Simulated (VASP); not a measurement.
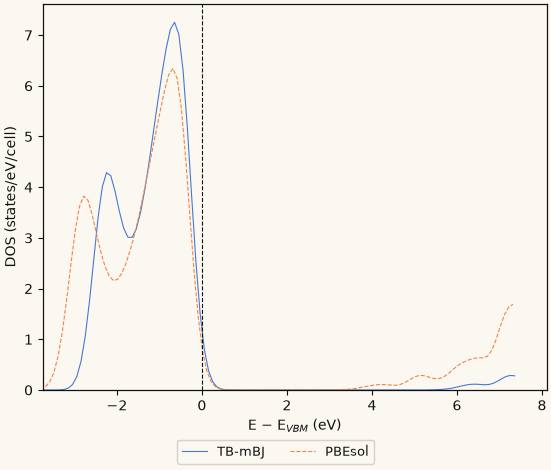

Total densities of states of wurtzite MgO, space group P6_3mc, 4 atoms in the cell (a = 3.300 Å, c = 5.009 Å (hexagonal axes)), by two methods on the same cell. The DOS curves are built from the levels of the k mesh with Gaussians 0.55 eV wide, which also blur the band edges; ripples of that width can come from the mesh. Each is counted from its own valence-band top.

> How do the methods compare?

TB-mBJ gives a gap of 5.71 eV and PBEsol gives a gap of 3.37 eV.

Settings. TB-mBJ: VASP PAW PBE potentials, release 64 (Mg, O), no spin polarisation, no spin-orbit coupling, 9×9×6 k mesh, 520 eV cutoff, Gaussian smearing of 0.02 eV (VASP 6.6.1). PBEsol: VASP PAW PBE potentials, release 64 (Mg, O), no spin polarisation, no spin-orbit coupling, 9×9×6 k mesh, 520 eV cutoff, Gaussian smearing of 0.02 eV (VASP 6.6.1).

Gaps are the smallest over all k points computed. The PAW data sets were made with another functional. The usual form of MgO is rocksalt. The cell was derived from a database entry in an earlier step, so it needn't be the measured one. LDA, GGA and most meta-GGA functionals understate gaps. TB-mBJ: this is a model potential built to give gaps, with no total energy.

Wall time of the runs with 4 atoms in the input: PBEsol band structure, 86 s; TB-mBJ band structure, 5.2 min. They ran on one MPI rank of AMD EPYC 9R45 (Zen 5). Launch command: `mpirun -np 1 vasp_std > vasp.out`. This isn't a like-for-like benchmark. The hosts were shared, so the times are rough.
